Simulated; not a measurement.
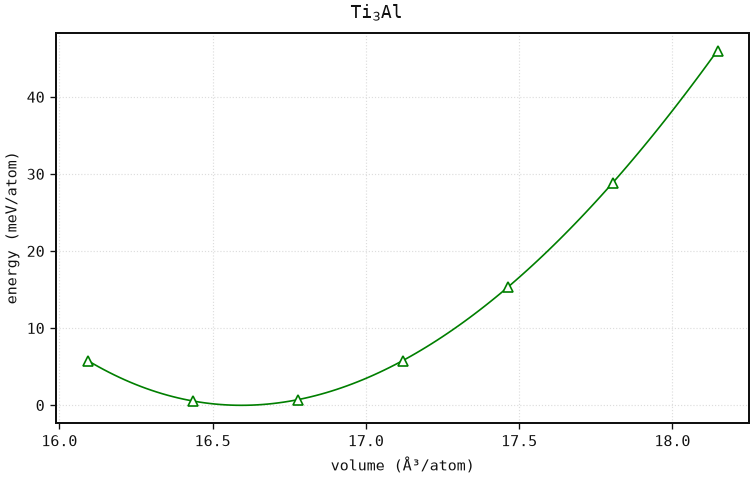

The picture above shows the energy against volume for Ti₃Al, space group P-6m2 (No. 187).

Starting cell:
```yaml
crystal:
  lattice:
    - [2.92754, 0.00000, 0.00000]
    - [-1.46377, 2.53533, 0.00000]
    - [0.00000, 0.00000, 9.22636]
  atoms:
    - { symbol: Ti, position: [0.33333, 0.66667, 0.24941] }
    - { symbol: Ti, position: [0.33333, 0.66667, 0.75059] }
    - { symbol: Ti, position: [0.66667, 0.33333, 0.00000] }
    - { symbol: Al, position: [0.66667, 0.33333, 0.50000] }
```

Computed with an electronic-structure code: all-electron LAPW DFT, no spin polarisation; energies at scaled volumes of the given cell, shape and fractions fixed, counted from the fit's minimum, third-order Birch-Murnaghan fit. Level: PBEsol.

```csv
setting,value
k mesh,10×10×3
occupations,Fermi–Dirac
smearing width,0.05 eV
potentials,"all electron LAPW, scalar relativistic"
program settings,basis error eV/atom 0.001
```

From this curve and the settings, what does the calculation give for the pressure at the same points?

The pressure falls from 3.79 GPa at volume 16.09 Å³/atom to −8.84 GPa at 18.15 Å³/atom, and changes sign near 16.60 Å³/atom.

```csv
volume (Å³/atom),pressure (GPa)
16.09,3.79
16.44,1.14
16.78,-1.26
17.12,-3.44
17.46,-5.42
17.80,-7.22
18.15,-8.84
```

Note: the atomic fractions, and in a volume scan the shape, are frozen while scaling, which makes layered, chain and framework solids too stiff.

The PBEsol equation of state behind this (4 atoms in its input) needed 1.8 min of wall time on 2 threads of Arm Neoverse V2. The host was shared, so the time is rough. The program was a development build.
